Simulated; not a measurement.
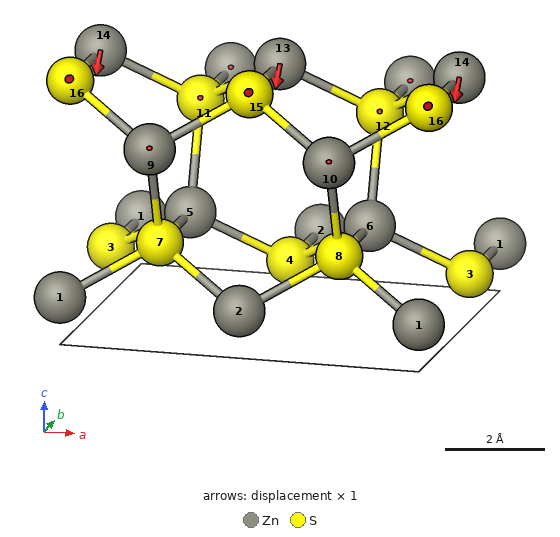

A constrained relaxation of a slab of composition ZnS (cut from the P6_3mc phase). The starting structure is drawn; red arrows show the displacements, at their true length.

The picture is a ball-and-stick view of the cell of the calculation, outlined in the plane, without the vacuum (origin shifted), seen slightly off an axis.

Case: clean slab, lower planes held. The slab is the (1 0 0) face of ZnS. 8 atoms are held fixed.

Level of theory: DFT PBE+D3(BJ), scalar-relativistic, plane waves, PAW. Settings: plane-wave cutoff 420 eV; k-point mesh 2 × 3 × 1; occupations gaussian; smearing width 0.05 eV; no spin polarisation; dipole correction; atoms relaxed in a fixed cell; force threshold 0.03 eV/Å; at most 70 steps.

> Atoms of which element are displaced furthest, and by how much?

Zinc: up to 0.59 Å, against 0.22 Å for sulfur.

> Describe the change and its energy.

Over 4 geometry steps the energy falls by 0.940 eV per cell of the calculation. Largest force component left free by the constraints: 1.2 eV/Å at the start, 0.016 eV/Å at the end. The largest moves, 0.59 Å, are those of Zn13 and Zn14. Zn13 goes at 39° to the normal (−c side). By element the largest moves are Zn 0.59 Å, S 0.22 Å. The cell stays as it was. Some distances before and after: Zn13–S15 2.331 → 2.210 Å, S7–Zn9 2.328 → 2.429 Å, S11–Zn13 2.328 → 2.268 Å, Zn5–S11 2.328 → 2.383 Å. Among the angles between lasting bonds that change: Zn6–S12–Zn13 109.2° → 94.9°, S11–Zn14–S16 109.8° → 122.5°, Zn9–S16–Zn14 109.8° → 97.9°. Cost: 69 s on 4 threads of Intel(R) Xeon(R) Platinum 8488C (Sapphire Rapids), with other jobs on the host, peak memory 1.7 GiB.
